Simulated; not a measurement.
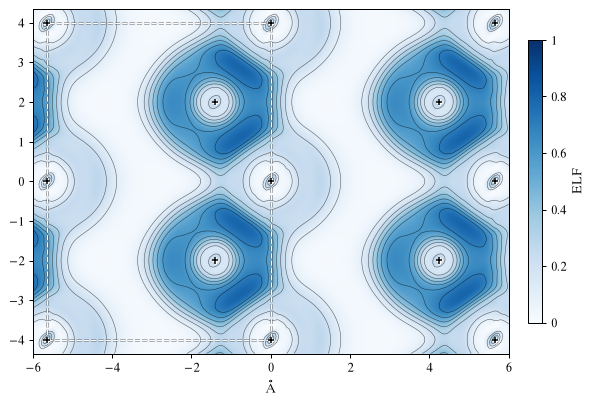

The ELF on a plane through atoms (crosses mark nuclei in the plane).

Theory: DFT r2SCAN, scalar-relativistic, plane waves, PAW.

Candidates:
A. Ir, a = 2.88 Å, b = 2.88 Å, c = 3.97 Å, α = 90.00°, β = 90.00°, γ = 120.00°. Space group P6₃/mmc; a cell that goes back to a database of computed crystals (as listed there, or changed since), not necessarily the ambient phase; computed pressure about 11 GPa in this cell; computed without spin polarisation.
B. CoSn$_{3}$, a = 16.95 Å, b = 6.23 Å, c = 6.24 Å, α = 90.00°, β = 90.00°, γ = 90.00°. Space group Cmce; a cell that goes back to a database of computed crystals (as listed there, or changed since), not necessarily the ambient phase; computed without spin polarisation.
C. GaAs, a = 5.65 Å, b = 5.65 Å, c = 5.65 Å, α = 90.00°, β = 90.00°, γ = 90.00°. Space group F-43m.

Q: Which system is this?

A: Candidate C: GaAs on the (110) plane of the conventional cell, which holds Ga and As. Ga–As (2.45 Å): the ELF peaks at about 0.80 between the atoms: a covalent bond.

Run times: 3 timed runs behind this (r2SCAN single point; inputs of 2 to 16 atoms) took 21 s to 9.5 min of wall time each, on 1 to 4 threads of AMD EPYC (Zen 3) or Intel Xeon at 2.5 GHz (Skylake/Cascade Lake). The hosts were shared, and the program was a development build.
